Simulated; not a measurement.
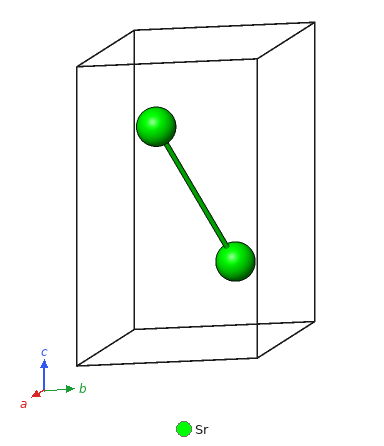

The crystal in a ball-and-stick representation, seen slightly off an axis. The simulation cell is outlined; an atom on or near a face, edge or corner is repeated at each equivalent position.

Input used:
```yaml
crystal:
  lattice:
    - [4.3100002207, 0.0, 0.0]
    - [-2.1550001104, 3.7325696814, 0.0]
    - [0.0, 0.0, 7.15575]
  atoms:
    - { symbol: Sr, position: [0.3333333333, 0.6666666667, 0.25] }
    - { symbol: Sr, position: [0.6666666667, 0.3333333333, 0.75] }
basis:
  ecutwfc: 420
kpoints:
  mp_grid: { grid: [15, 15, 8] }
hamiltonian:
  xc: pbesol
scf:
  occupations: { method: gaussian, width: 0.15 }
output:
  forces: true
  stress: true
  eigenvalues: true
```

Calculation details: DFT PBEsol, scalar-relativistic, plane waves, PAW; E_cut = 420 eV, the zone sampled with 15×15×8 points, Gaussian smearing of 0.15 eV, no spin polarisation.

How large a gap does the method give, if there is one?

No gap: in this calculation bands cross the Fermi level.

Under what pressure is the structure?

The computed pressure is -1.0 GPa (stretched: it would shrink).

The structure was taken from a structure as deposited in the Crystallography Open Database. The cell was then strained or its atoms displaced on purpose. It went into a calculation with the program.

Run time: the PBEsol single point behind this (2 atoms in its input) took 3.4 s (wall time) on one thread (processor not recorded). The program was a development build.
